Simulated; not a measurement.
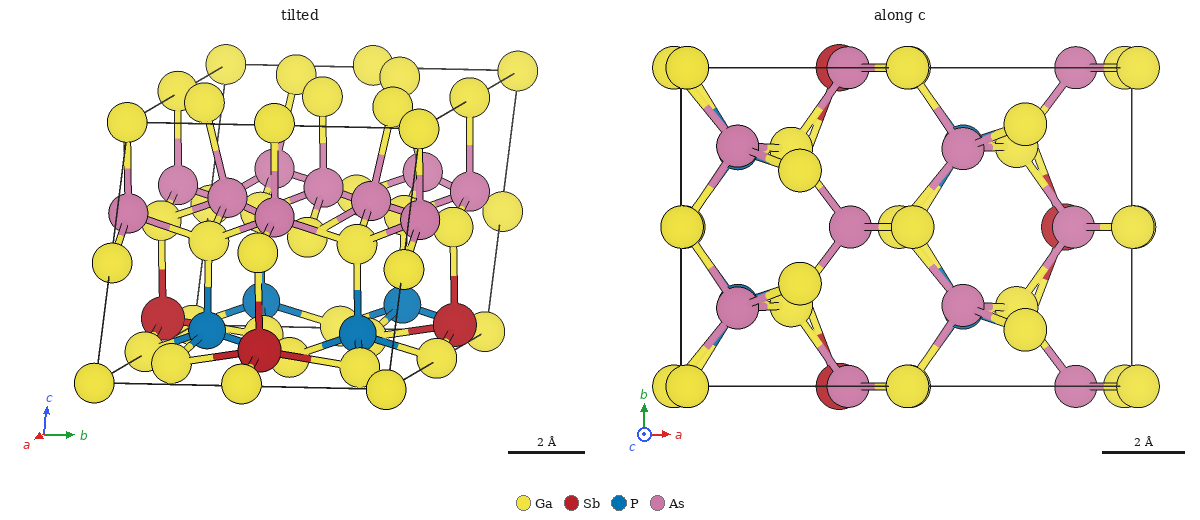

We look at a ball-and-stick model of the crystal slightly off an axis and along the c axis. The box is the conventional unit cell; atoms on or close to its faces, edges and corners are drawn wherever they repeat. Cell: a = 13.587 Å, b = 7.844 Å, c = 7.847 Å, α = 90.00°, β = 125.25°, γ = 90.00°.

Summary of the structure:

The material is Ga8SbAs4P2. It belongs to space group Cm (No. 8) and has a base-centred monoclinic lattice. In the cell are 16 Ga, 2 Sb, 8 As, 4 P, which makes 2 formula units. The Sb atoms are each bonded to four Ga at about 2.6 to 2.7 Å. P is linked to four Ga in a distorted tetrahedral arrangement at about 2.3 to 2.4 Å. Each As atom has four Ga in a distorted tetrahedral arrangement at about 2.4 to 2.6 Å around it. Coordination numbers (contacts within bonding distance): Ga 3 to 4 (mean 3.5). The bonds build a three-dimensional framework.

The cell started as a structure listed in the Materials Project, repeated into a supercell with a point defect put in. Later steps of the study changed the cell or its atoms. It was the input of a calculation with the program.

Run time: a run of the PBEsol path search behind this (15 atoms in its input) took 19 min of wall time on 4 threads of Intel Xeon Platinum 8259CL (Skylake/Cascade Lake), with a peak memory of 2.4 GiB. The host was shared with other jobs. The program was a development build.
